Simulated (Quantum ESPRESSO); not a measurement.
**A series of single points on MoSi$_{2}$**

System: MoSi$_{2}$ (P6₂22, 9 atoms in the cell).
Method: Kohn-Sham DFT of a periodic cell, PBEsol, GBRV 1.5 PBEsol, no spin polarisation (Quantum ESPRESSO 7.5).

The 7 runs differ only in the geometry, by an even scaling of the cell at fixed fractional positions. The structure derives from a Materials Project entry.

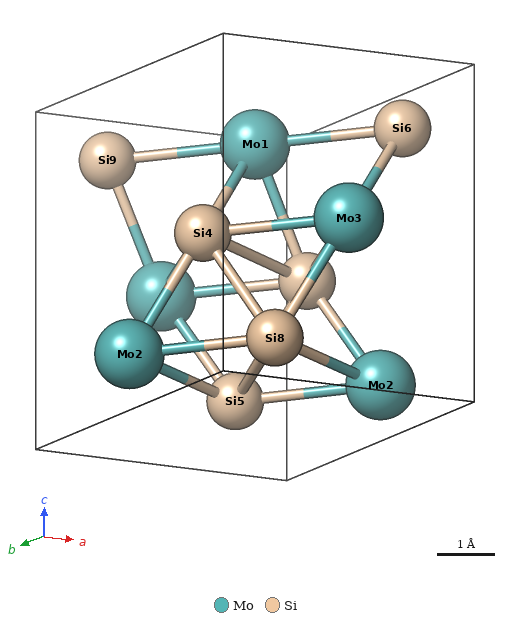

Figure 1. The structure of run 4 (ball-and-stick view of the cell of the calculation, seen at an oblique angle; atoms are numbered from 1 in the order of the input).

## Input of run 4
```
&CONTROL
  calculation = 'scf'
  prefix = 'pwscf'
  outdir = './tmp'
  pseudo_dir = './pseudo'
  tprnfor = .true.
  tstress = .true.
  disk_io = 'nowf'
/
&SYSTEM
  ibrav = 0
  nat = 9
  ntyp = 2
  ecutwfc = 45
  ecutrho = 360
  nbnd = 44
  occupations = 'smearing'
  smearing = 'fd'
  degauss = 0.00367493
/
&ELECTRONS
  conv_thr = 1.8d-09
  electron_maxstep = 120
  mixing_beta = 0.5
/
ATOMIC_SPECIES
Mo    95.9500 mo_pbesol_v1.uspp.F.UPF
Si    28.0850 si_pbesol_v1.uspp.F.UPF
CELL_PARAMETERS angstrom
   4.5854715599    0.0000000000    0.0000000000
  -2.2927357800    3.9711348592    0.0000000000
   0.0000000000    0.0000000000    6.5797601000
ATOMIC_POSITIONS crystal
Mo     0.5000000000    0.5000000000    0.8333333333
Mo     0.0000000000    0.5000000000    0.1666666667
Mo     0.5000000000    0.0000000000    0.5000000000
Si     0.1638729800    0.3277459600    0.5000000000
Si     0.6722540400    0.8361270200    0.1666666667
Si     0.8361270200    0.1638729800    0.8333333333
Si     0.8361270200    0.6722540400    0.5000000000
Si     0.3277459600    0.1638729800    0.1666666667
Si     0.1638729800    0.8361270200    0.8333333333
K_POINTS automatic
7 7 4 0 0 0
```

Command:
```bash
OMP_NUM_THREADS=1 mpirun -n 2 pw.x -nk 2 -in pw.in > pw.out
```

Lattice vectors (Å) and fractional positions of run 4:
```
   4.585472    0.000000    0.000000
  -2.292736    3.971135    0.000000
   0.000000    0.000000    6.579760
Mo  0.500000  0.500000  0.833333
Mo -0.000000  0.500000  0.166667
Mo  0.500000  0.000000  0.500000
Si  0.163873  0.327746  0.500000
Si  0.672254  0.836127  0.166667
Si  0.836127  0.163873  0.833333
Si  0.836127  0.672254  0.500000
Si  0.327746  0.163873  0.166667
Si  0.163873  0.836127  0.833333
```

Run 3 differs from it as follows:
```diff
-   4.5854715599    0.0000000000    0.0000000000
-  -2.2927357800    3.9711348592    0.0000000000
-   0.0000000000    0.0000000000    6.5797601000
+   4.5546956557    0.0000000000    0.0000000000
+  -2.2773478279    3.9444821443    0.0000000000
+   0.0000000000    0.0000000000    6.5355993057
```

## Results, with one run withheld

```csv
run,volume per atom (Å³),"free energy per atom, from the lowest run given (meV)",pressure (GPa),gap on the mesh (eV)
1,12.514,27.76,13.38,0.24
2,12.780,9.93,7.76,0.25
3,13.046,?,?,?
4,13.313,0.00,−1.84,0.26
5,13.579,6.17,−5.91,0.26
6,13.845,18.74,−9.55,0.26
7,14.111,37.05,−12.81,0.26
```

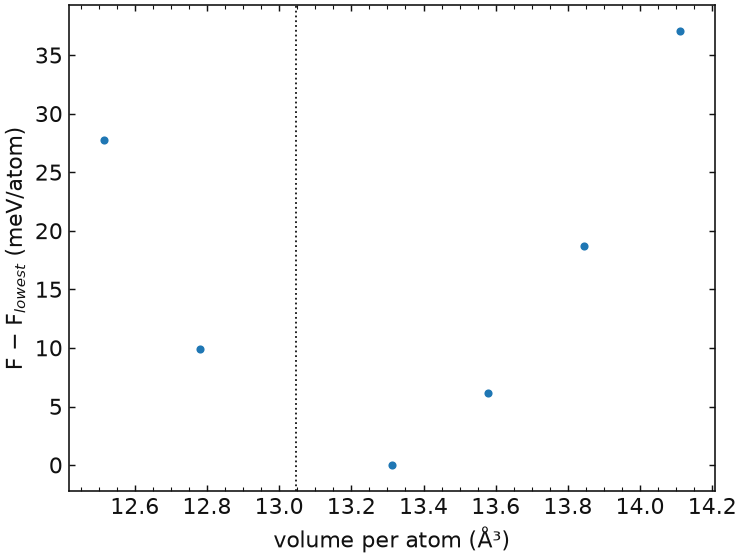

Figure 2. Free energy per atom of the runs given; the dotted line marks run 3.

Fit the runs given and predict run 3.

A cubic polynomial in V^(−2/3) (the Birch–Murnaghan form), fitted to the 6 runs given, misses them by under 0.01 meV per atom. With x = V^(−2/3) − 0.17781 Å⁻², it reads F = 0.27807 − 1429.4 x + 6.4125e+05 x² + 7.4325e+05 x³ (meV per atom). At run 3 it gives 0.98 meV per atom, and the run itself gives 0.98. The slope of the fit gives a pressure −dF/dV of 2.91 GPa there, and the run prints 2.70 GPa. The two needn't agree exactly: the fit is approximate, and the printed stress is taken on a finite basis. The fit has its minimum at 13.213 Å³ per atom, where V d²F/dV² gives 222 GPa. Cell shape and fractional positions are held, so this is the stiffness under even scaling; the relaxed bulk modulus wasn't computed.

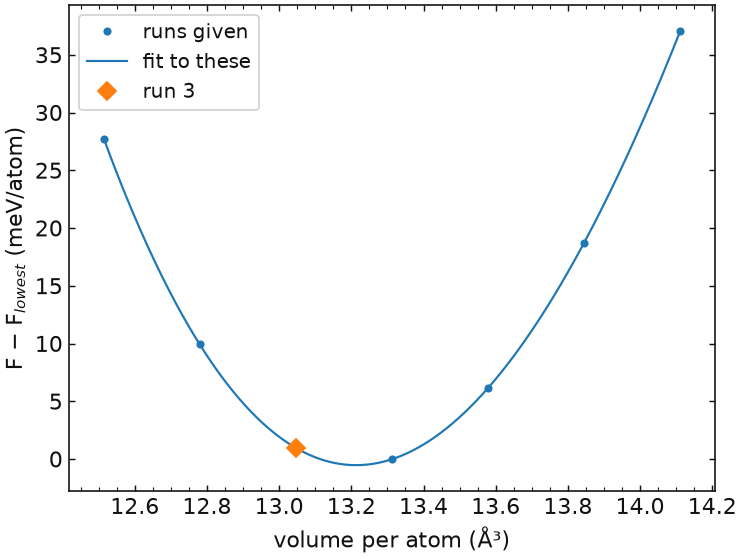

Figure 3. The fit and the withheld run.

## Some lines of the output (run 3)
```
[...]
     number of k points=    24  Fermi-Dirac smearing, width (Ry)=  0.0037
     total energy              =    -475.71393633 Ry
     total energy              =    -475.73573190 Ry
     total energy              =    -475.75863764 Ry
     total energy              =    -475.75904838 Ry
     total energy              =    -475.75978154 Ry
     total energy              =    -475.75982031 Ry
     total energy              =    -475.75984698 Ry
     total energy              =    -475.75984827 Ry
     the Fermi energy is    17.0609 ev
!    total energy              =    -475.75984874 Ry
     The total energy is F=E-TS. E is the sum of the following terms:
     Computing stress (Cartesian axis) and pressure
          total   stress  (Ry/bohr**3)                   (kbar)     P=       27.00
```

Cost: 7 timed runs behind this (PBEsol single point; inputs of 9 atoms) took 84 s to 1.9 min of wall time each (median 99 s), on 2 MPI ranks of AMD EPYC 7R43 (Zen 3). The hosts were shared, so the times are rough.
